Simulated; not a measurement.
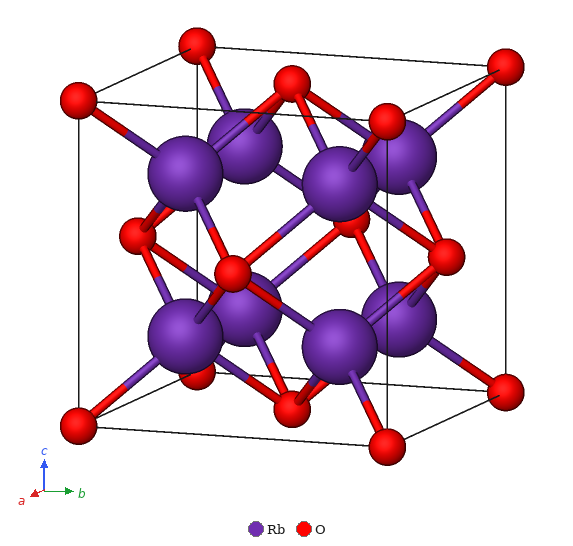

View slightly off an axis, drawn as a ball-and-stick model. Thin lines show the conventional unit cell, with boundary atoms drawn in all their periodic places.

What composition does the cell have?

Rb2O. The cell holds 8 Rb, 4 O, counting shared atoms by their share.

What are the crystal system and the lattice centring?

Face-centred cubic.

Give the space group.

Fm-3m (No. 225), with Rb on 8c and O on 4a.

Describe the connectivity.

The bonds build a three-dimensional framework.

Starting structure: a structure as deposited in the Crystallography Open Database. The picture shows the end point of a geometry optimisation with the program, DFT, PBE, plane waves, PAW.

Timing: the PBE relaxation behind this (3 atoms in its input) took 3.6 s (wall time) on 2 threads (processor not recorded). The program was a development build.
